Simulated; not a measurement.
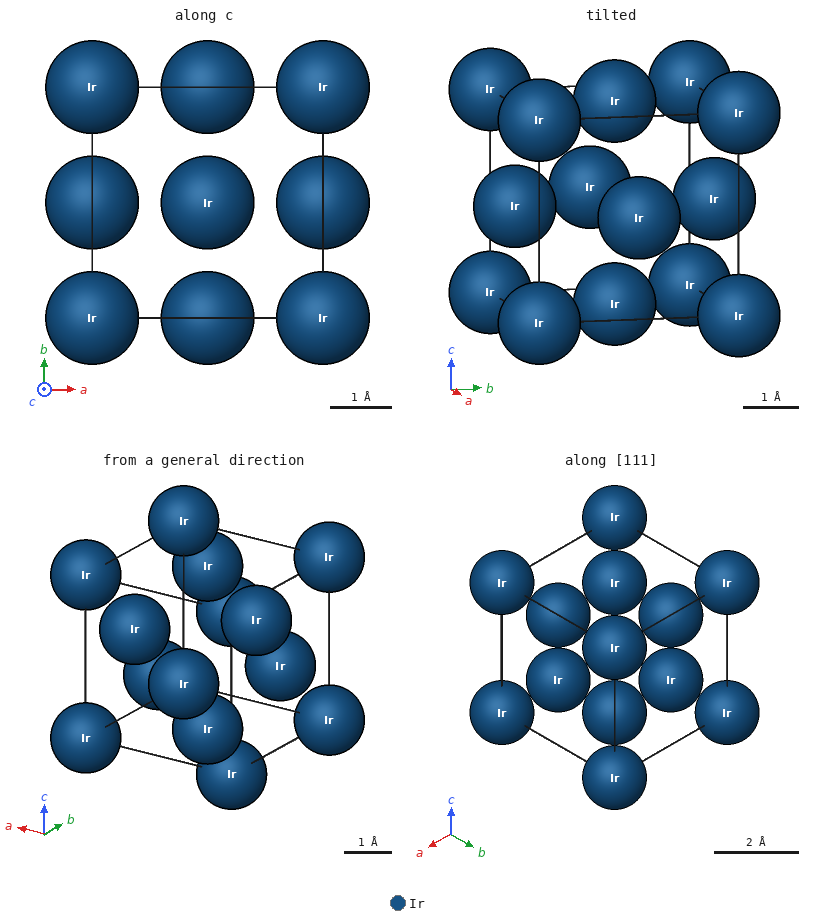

Drawn in the spheres-only manner and seen along the c axis, slightly off an axis, from a general direction and along [111]. The frame is the conventional unit cell; atoms at its boundary are shown with their periodic copies.

**How many atoms make up the cell?**

4 (iridium), counting shared atoms by their share.

**Which Bravais lattice does it have?**

Face-centred cubic.

**What is the Hermann-Mauguin symbol of the space group?**

Fm-3m (No. 225), with Ir on 4a.

**What is the name of this structure type?**

Face-centred cubic (Cu type).

The model was built from a structure listed in the Materials Project. Later steps of the study changed the cell or its atoms. The program was used for an electronic-structure calculation on it.

At this level of theory the cell isn't at rest (compressed, at 25 GPa), so its distances can differ from those at equilibrium, the more so the softer the solid.

Time and hardware: the PBE single point behind this (2 atoms in its input) took 9.8 s on one thread of Arm Neoverse V2, with a peak memory of 0.45 GiB. The host was shared with other jobs. The program was a development build.
